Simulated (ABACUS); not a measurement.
## Run report: Al, geometry relaxation (part 2 of 2)

Continued. System: Al (1 atom in the cell). Method: Kohn-Sham DFT of a periodic cell, PBE, SPMS ONCV 1.0 PBE, no spin polarisation (ABACUS 3.10.1); cutoff 1360.57 eV, 10×10×10 k-mesh, fermi-dirac of 0.05 eV. The structure derives from an entry of the Crystallography Open Database. The settings are looser than a standard set-up, so the numbers are not reference values.

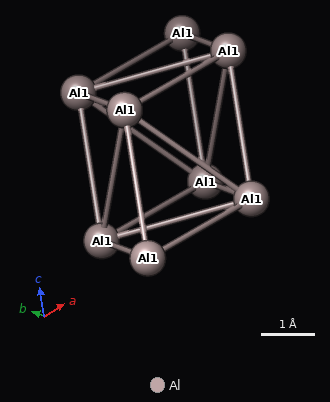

Fig. 1: The geometry at step 1 of the log (ball-and-stick view of the cell of the calculation, seen slightly off an axis; atoms are numbered from 1 in the order of the input).

**Output, continued**
```
----------------------------------------------------------

 LCAO ALGORITHM --------------- ION=   1  ELEC=   4--------------------------------

 Density error is 1.23383136243e-05
----------------------------------------------------------
     Energy           Rydberg                 eV
----------------------------------------------------------
 E_KohnSham     -4.5839077037        -62.3672638767
 E_Harris       -4.5839064206        -62.3672464193
 E_Fermi        0.6427499844         8.7450621777
----------------------------------------------------------

 LCAO ALGORITHM --------------- ION=   1  ELEC=   5--------------------------------

 Density error is 2.48459270223e-06
----------------------------------------------------------
     Energy           Rydberg                 eV
----------------------------------------------------------
 E_KohnSham     -4.5839077037        -62.3672638765
 E_Harris       -4.5839080649        -62.3672687913
 E_Fermi        0.6427495287         8.7450559772
----------------------------------------------------------

 LCAO ALGORITHM --------------- ION=   1  ELEC=   6--------------------------------

 Density error is 6.01295811722e-07
----------------------------------------------------------
     Energy           Rydberg                 eV
----------------------------------------------------------
 E_KohnSham     -4.5839077037        -62.3672638768
 E_Harris       -4.5839076224        -62.3672627704
 E_Fermi        0.6427495669         8.7450564973
----------------------------------------------------------

 LCAO ALGORITHM --------------- ION=   1  ELEC=   7--------------------------------

 Density error is 2.229028432e-08
----------------------------------------------------------
     Energy           Rydberg                 eV
----------------------------------------------------------
 E_KohnSham     -4.5839077037        -62.3672638764
 E_KS(sigma->0) -4.5837363554        -62.3649325627
 E_Harris       -4.5839077006        -62.3672638342
 E_band         0.8305207692         11.2998147678
 E_one_elec     2.9885255559         40.6609761794
 E_Hartree      0.0060314719         0.0820623855
 E_xc           -2.1860371864        -29.7425617756
 E_Ewald        -5.3920848484        -73.3630780382
 E_entropy(-TS) -0.0003426967        -0.0046626275
 E_descf        0.0000000000         0.0000000000
 E_exx          0.0000000000         0.0000000000
 E_Fermi        0.6427495582         8.7450563779
----------------------------------------------------------

 charge density convergence is achieved
 final etot is -62.367263876 eV
 EFERMI = 8.7450563779 eV

 STATE ENERGY(eV) AND OCCUPATIONS    NSPIN == 1
[... levels at 47 further k points ...]

 correction force for each atom along direction 1 is -7.08749e-16
 correction force for each atom along direction 2 is -1.37682e-15
 correction force for each atom along direction 3 is -2.06124e-16
------------------------------------------------------------------------------------------
 TOTAL-FORCE (eV/Angstrom)
------------------------------------------------------------------------------------------
                       Al1         0.0000000000         0.0000000000         0.0000000000
------------------------------------------------------------------------------------------

----------------------------------------------------------------
 TOTAL-STRESS (KBAR)
----------------------------------------------------------------
       151.2194616314        -0.0000000000         0.0000000000
         0.0000000000       151.2194616314         0.0000000000
        -0.0000000000         0.0000000000       151.2194616314
----------------------------------------------------------------
 TOTAL-PRESSURE: 151.219462 KBAR

 Largest gradient in force is 0.000000 eV/A.
 Threshold is 0.010000 eV/A.

 Largest gradient in stress is 151.219462 kbar.
 Threshold is 1.000000 kbar.

 Relaxation is not converged yet!
DIRECT COORDINATES
    atom                   x                   y                   z     mag                  vx                  vy                  vz
taud_Al1            0.0000000000        0.0000000000        0.0000000000  0.0000        0.0000000000        0.0000000000        0.0000000000

                          Volume (Bohr^3) = 140.493781
                             Volume (A^3) = 20.819005

 Lattice vectors: (Cartesian coordinate: in unit of a_0)
            -0.000000           +2.183451           +2.183451
            +2.183451           -0.000000           +2.183451
            +2.183451           +2.183451           +0.000000
 Reciprocal vectors: (Cartesian coordinate: in unit of 2 pi/a_0)
            -0.228995           +0.228995           +0.228995
            +0.228995           -0.228995           +0.228995
            +0.228995           +0.228995           -0.228995

 -------------------------------------------
 STEP OF RELAXATION : 2
 -------------------------------------------

[... set-up of the moved cell ...]

 LCAO ALGORITHM --------------- ION=   2  ELEC=   1--------------------------------

 Density error is 0.004786689123
----------------------------------------------------------
     Energy           Rydberg                 eV
----------------------------------------------------------
 E_KohnSham     -4.5950971576        -62.5195042065
 E_Harris       -4.5940467695        -62.5052129436
 E_Fermi        0.4612967239         6.2762639137
----------------------------------------------------------

[... 4 further cycles ...]
 LCAO ALGORITHM --------------- ION=   2  ELEC=   6--------------------------------

 Density error is 0.000000034731
----------------------------------------------------------
     Energy           Rydberg                 eV
----------------------------------------------------------
 E_KohnSham     -4.5950964548        -62.5194946453
 E_KS(sigma->0) -4.5948116759        -62.5156200288
 E_Harris       -4.5950964543        -62.5194946384
 E_band         0.4623052379         6.2899854512
 E_one_elec     2.4718384443         33.6310873784
 E_Hartree      0.0112979806         0.1537169122
 E_xc           -2.0773591781        -28.2639216144
 E_Ewald        -5.0003041438        -68.0326280884
 E_entropy(-TS) -0.0005695579        -0.0077492332
 E_descf        0.0000000000         0.0000000000
 E_exx          0.0000000000         0.0000000000
 E_Fermi        0.4607582567         6.2689376911
----------------------------------------------------------

 charge density convergence is achieved
 final etot is -62.51949464535 eV
 EFERMI = 6.26893769114 eV

 STATE ENERGY(eV) AND OCCUPATIONS    NSPIN == 1
 1/47 kpoint (Cartesian) = 0.00000 0.00000 0.00000 (481 pws)
       1      -3.778169       0.002000
       2      17.486927       0.000000
       3      17.486927       0.000000
       4      17.486927       0.000000

 2/47 kpoint (Cartesian) = 0.02290 0.02290 0.02290 (472 pws)
       1      -3.544821       0.016000
       2      16.087672       0.000000
       3      17.191014       0.000000
       4      17.191014       0.000000

 3/47 kpoint (Cartesian) = 0.04580 0.04580 0.04580 (474 pws)
       1      -2.849950       0.016000
       2      12.320035       0.000000
       3      16.531052       0.000000
       4      16.531052       0.000000

 4/47 kpoint (Cartesian) = 0.06870 0.06870 0.06870 (468 pws)
       1      -1.701091       0.016000
       2       8.153898       0.000000
       3      15.899391       0.000000
       4      15.899391       0.000000

 5/47 kpoint (Cartesian) = 0.09160 0.09160 0.09160 (470 pws)
       1      -0.091141       0.016000
       2       4.713780       0.016000
       3      15.504676       0.000000
       4      15.504676       0.000000

 6/47 kpoint (Cartesian) = 0.11450 0.11450 0.11450 (464 pws)
       1       1.978314       0.008000
       2       2.055882       0.008000
       3      15.376853       0.000000
       4      15.376853       0.000000

[... levels at 41 further k points ...]

 correction force for each atom along direction 1 is -0.000000
 correction force for each atom along direction 2 is -0.000000
 correction force for each atom along direction 3 is 0.000000
------------------------------------------------------------------------------------------
 TOTAL-FORCE (eV/Angstrom)
------------------------------------------------------------------------------------------
                       Al1         0.0000000000         0.0000000000         0.0000000000
------------------------------------------------------------------------------------------

----------------------------------------------------------------
 TOTAL-STRESS (KBAR)
----------------------------------------------------------------
         0.5956305666         0.0000000000         0.0000000000
        -0.0000000000         0.5956305666         0.0000000000
         0.0000000000        -0.0000000000         0.5956305666
----------------------------------------------------------------
 TOTAL-PRESSURE: 0.595631 KBAR

 Largest gradient in force is 0.000000 eV/A.
 Threshold is 0.010000 eV/A.

 Largest gradient in stress is 0.595631 kbar.
 Threshold is 1.000000 kbar.

 Relaxation is converged!

 --------------------------------------------
 !FINAL_ETOT_IS -62.5194946453492761 eV
 --------------------------------------------
```

**File mulliken.txt**
```
 1
CALCULATE THE MULLIkEN ANALYSIS FOR EACH ATOM
 Total charge:	3
Decomposed Mulliken populations
0                             Zeta of Al              Spin 1
s                                      0              1.4007
SUM OVER M+Zeta                                       1.4007

pz                                     0              0.6764
px                                     0              0.5642
py                                     0              0.3587
SUM OVER M                                            1.5993
SUM OVER M+Zeta                                       1.5993

SUM OVER M+Zeta+L                                     3.0000

Total Charge on atom:                 Al              3.0000
```

**Trajectory as extended XYZ (Å, eV, eV/Å), 2 frames, from step=0 to step=1**
```
1
Lattice="0.0000 2.0248 2.0248 2.0248 0.0000 2.0248 2.0248 2.0248 0.0000" Properties=species:S:1:pos:R:3:forces:R:3 step=0 energy=-62.36726 pressure_GPa=15.12
Al    0.0000    0.0000    0.0000    0.0000   0.0000   0.0000
1
Lattice="-0.0000 2.1835 2.1835 2.1835 -0.0000 2.1835 2.1835 2.1835 0.0000" Properties=species:S:1:pos:R:3:forces:R:3 step=1 energy=-62.51949 pressure_GPa=0.06
Al    0.0000    0.0000    0.0000    0.0000   0.0000   0.0000
```

This output came from the following input.

**Input**
```
INPUT_PARAMETERS
suffix              Al
calculation         cell-relax
basis_type          lcao
pseudo_dir          ./
orbital_dir         ./
symmetry            1
dft_functional      pbe
ecutwfc             100
pseudo_rcut         10
nspin               1
nbands              4
ks_solver           genelpa
smearing_method     fd
smearing_sigma      0.00367493
scf_thr             1e-07
scf_nmax            100
mixing_type         broyden
mixing_beta         0.7
cal_force           1
cal_stress          1
out_mul             1
relax_nmax          60
force_thr_ev        0.01
relax_method        cg
out_stru            1
stress_thr          1
```

**File STRU**
```
ATOMIC_SPECIES
Al 26.9815 13_Al_3_1.9_1.9_pbe_n_v1.0.upf

NUMERICAL_ORBITAL
Al_confined-atom_8au_1s1p.orb

LATTICE_CONSTANT
1.8897261246

LATTICE_VECTORS
0.0000000000 2.0248050000 2.0248050000
2.0248050000 0.0000000000 2.0248050000
2.0248050000 2.0248050000 0.0000000000

ATOMIC_POSITIONS
Direct

Al
0.0
1
0.0000000000 0.0000000000 0.0000000000 1 1 1
```

**File KPT**
```
K_POINTS
0
Gamma
10 10 10 0 0 0
```

Launch command:
```bash
OMP_NUM_THREADS=1 mpirun -np 4 abacus > log
```

**Key numbers**

| quantity | value |
| --- | --- |
| outcome | converged |
| space group (tolerance 0.01 Å) | Fm-3m (225) |
| electrons treated | 3 |
| free energy | −62.5195 eV |
| Fermi energy | 6.269 eV |
| pressure | 0.06 GPa |
| final volume | 20.82 Å³ |
| largest force (length of the vector) at the end | under 0.001 eV/Å |
| final cell | a = 3.088 Å, b = 3.088 Å, c = 3.088 Å, α = 60.00°, β = 60.00°, γ = 60.00° |
| hardware | 4 threads of Intel Xeon @ 2.50GHz (Skylake/Cascade Lake), 16 GiB of memory available, shared host |

**Remarks**

The settings depart from the standard set-up of this series, which can bear on the numbers. Points of doubt noted for this run: home made orbitals.
